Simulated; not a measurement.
PW

```yaml
crystal:
  lattice:
    - [5.81405, 0.00000, 0.00000]
    - [0.00000, 3.31451, 0.00000]
    - [0.00000, 0.00000, 6.28304]
  atoms:
    - { symbol: P, position: [0.81198, 0.75000, 0.56788] }
    - { symbol: P, position: [0.18802, 0.25000, 0.43212] }
    - { symbol: P, position: [0.68802, 0.25000, 0.06788] }
    - { symbol: P, position: [0.31198, 0.75000, 0.93212] }
    - { symbol: W, position: [0.98634, 0.75000, 0.18769] }
    - { symbol: W, position: [0.01366, 0.25000, 0.81231] }
    - { symbol: W, position: [0.51366, 0.25000, 0.68769] }
    - { symbol: W, position: [0.48634, 0.75000, 0.31231] }
```

Space group Pnma; changed on purpose from its base cell (volume × 1.06, shape and atoms relaxed); computed pressure about −12 GPa in this cell.

These are results of DFT PBEsol, scalar-relativistic, plane waves, PAW, not measurements.

What can the converged valence pseudo-density and electron localisation function tell about the bonding?

Answer. P–W (2.48 Å): ρ is about 0.48 e/Å³ halfway; the ELF peaks at about 0.75 in the valence shell of P, 0.8 Å from its nucleus, and is about 0.30 at the midpoint.
P–W (2.59 Å): the density is about 0.46 e/Å³ at the midpoint; the ELF peaks at about 0.85 in the valence shell of P, 0.8 Å from its nucleus, and is about 0.50 at the midpoint.

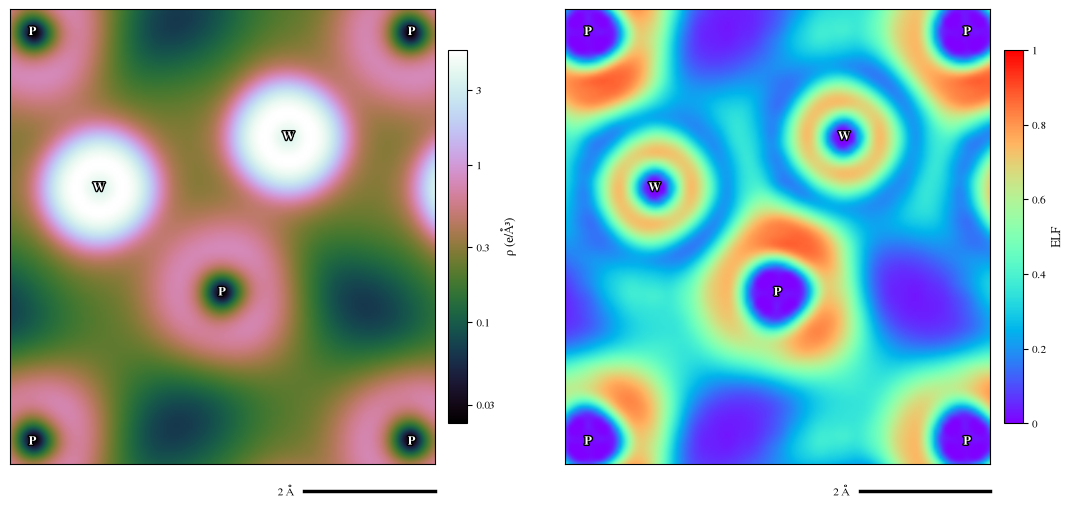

Computed valence pseudo-density and electron localisation function on the (010) plane of the conventional cell, in this order. 

In a PAW calculation such maps are meaningful between the atoms, not at the nuclei.

Run time: a run of the PBEsol fixed-volume relaxation behind this (8 atoms in its input) took 63 s of wall time on 2 threads of Intel Xeon 6975P-C (Granite Rapids), with a peak memory of 0.77 GiB. Command: `dft run input.yaml --threads 2 --pin off --max-ram 5120MiB --backend cpu --events-out ev --progress --plain --runs-dir out`. The host was shared, so the time is rough. The program was a development build.
